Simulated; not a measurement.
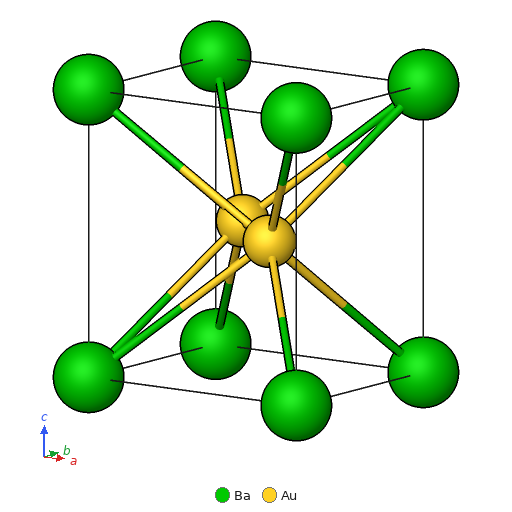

System: BaAu₂, space group P6/mmm (No. 191). The picture shows the cell.

The given structure:
```
CELL_PARAMETERS angstrom
4.72886 0.00000 0.00000
-2.36443 4.09531 0.00000
0.00000 0.00000 4.04787
ATOMIC_POSITIONS crystal
Ba 0.00000 0.00000 0.00000
Au 0.33333 0.66667 0.50000
Au 0.66667 0.33333 0.50000
```

Method: mode Grüneisen parameters, minus d ln(frequency) over d ln(volume), from cells at 0.98 and 1.02 times the rest volume with shape and atoms relaxed, modes matched by rank; plane waves with PAW datasets, Γ-centred k mesh. Level: LDA, no spin polarisation.

- wave cutoff: 420 eV
- k mesh: 12×12×10
- occupations: Fermi–Dirac
- smearing width: 0.15 eV
- phonon method: linear response
- q mesh: 1×1×1

Describe the result: the mode Grüneisen parameters against frequency.

They run from 0.97 to 2.45; none is negative, so every mode shown stiffens under compression.

```tsv
at	frequency (cm⁻¹)	γ
(0 0 0)	48.4	1.58
(0 0 0)	86.6	2.45
(0 0 0)	86.6	2.45
(0 0 0)	90.1	2.23
(0 0 0)	119.7	0.97
(0 0 0)	119.7	0.97
```

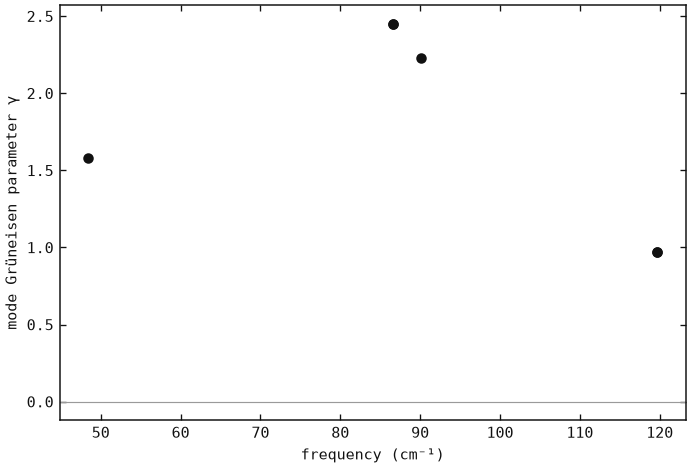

Limits of the calculation: metal sensitive to the k mesh.

Wall time of the runs: LDA cell relaxation (3 atoms), 49 s; LDA fixed-volume relaxation (2 runs, 3 atoms), 49 to 51 s each; LDA phonon run (3 runs), 3.6 to 3.9 min each. They ran on one thread of Arm Neoverse V2. The times give a sense of scale, and aren't a controlled comparison. The hosts were shared with other jobs. The program was a development build.
